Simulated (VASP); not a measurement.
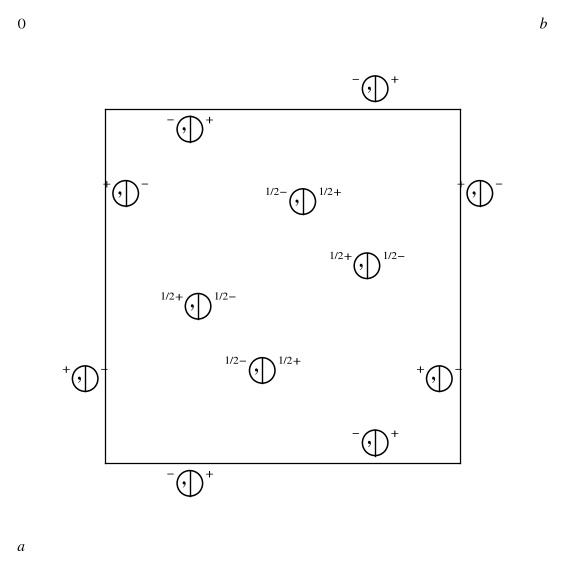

General positions of a space group, projected down c, computed from the operations of a computed or model structure of composition GeO2.

A circle is a general position, a comma marks the mirror image, + and − with a fraction give the height (along the projection axis: ½+ is ½ plus the coordinate, − is its negative), and a split circle stands for two positions above each other.

Question: Identify the space group.

Answer: P4₂/mnm (No. 136); primitive tetragonal, point group 4/mmm, 16 general positions a cell.

Question: Write the general positions (in any order).

Answer: x, y, z
−x, −y, −z
−y+1/2, x+1/2, z+1/2
y+1/2, −x+1/2, −z+1/2
−x, −y, z
x, y, −z
y+1/2, −x+1/2, z+1/2
−y+1/2, x+1/2, −z+1/2
x+1/2, −y+1/2, −z+1/2
−x+1/2, y+1/2, z+1/2
−y, −x, −z
y, x, z
−x+1/2, y+1/2, −z+1/2
x+1/2, −y+1/2, z+1/2
y, x, −z
−y, −x, z

Cost: the BLYP+D3(BJ) cell relaxation behind this (6 atoms in its input) took 2.6 min of wall time on one MPI rank of Intel Xeon 6975P-C (Granite Rapids). The command was `mpirun -np 1 vasp_std > vasp.out`. The host was shared with other jobs, which can slow a run.
